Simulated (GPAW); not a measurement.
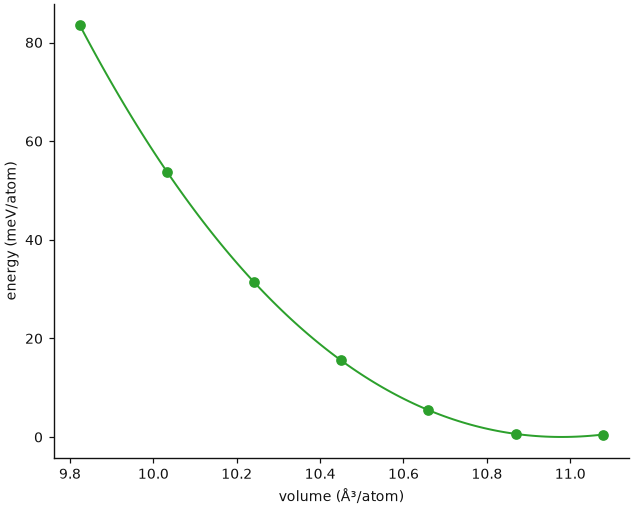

The picture above shows the energy against volume for AlN, space group P6_3mc (No. 186).

The given structure:
```yaml
crystal:
  lattice:
    - [3.11300, 0.00000, 0.00000]
    - [-1.55650, 2.69594, 0.00000]
    - [0.00000, 0.00000, 4.98100]
  atoms:
    - { symbol: Al, position: [0.66667, 0.33333, 0.50000] }
    - { symbol: Al, position: [0.33333, 0.66667, 0.00000] }
    - { symbol: N, position: [0.66667, 0.33333, 0.88000] }
    - { symbol: N, position: [0.33333, 0.66667, 0.38000] }
```

Method: PAW DFT in plane waves, on a grid or in atomic orbitals, no spin polarisation; energies at scaled volumes of the given cell, shape and fractions fixed, counted from the fit's minimum, third-order Birch-Murnaghan fit (GPAW 26.7.0). Level: vdW-DF2.

- k mesh: 7×7×4
- occupations: Fermi–Dirac
- smearing width: 0.05 eV
- potentials: GPAW PAW data sets (gpaw data 1.2.1)
- wave cutoff: 800 eV
- program settings: basis pw

This calculation gives: equilibrium volume 10.98 Å³/atom and bulk modulus 178 GPa.

Now the level changes from vdW-DF2 to vdW-DF-cx. Predict the effect.

The equilibrium volume falls from 10.98 to 10.69 Å³/atom (−2.6 %) and the bulk modulus rises from 178 to 197 GPa (+11 %).

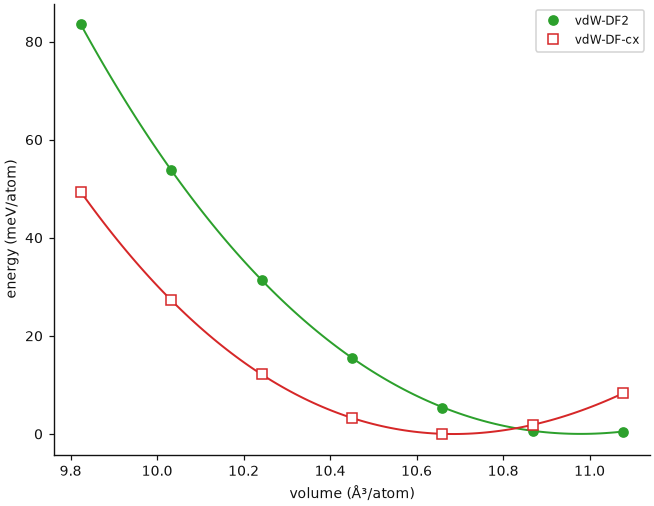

The two results together.

For both, limits of the calculation: the atomic fractions, and in a volume scan the shape, are frozen while scaling, which makes layered, chain and framework solids too stiff.

V0 and the bulk modulus come from third-order Birch–Murnaghan fits.

Wall time of the runs with 4 atoms in the input: vdW-DF-cx equation of state, 64 s on one thread of AMD EPYC 9R45 (Zen 5); vdW-DF2 equation of state, 94 s on one thread of AMD EPYC 9R14 (Zen 4). This isn't a like-for-like benchmark. The hosts were shared, so the times are rough.
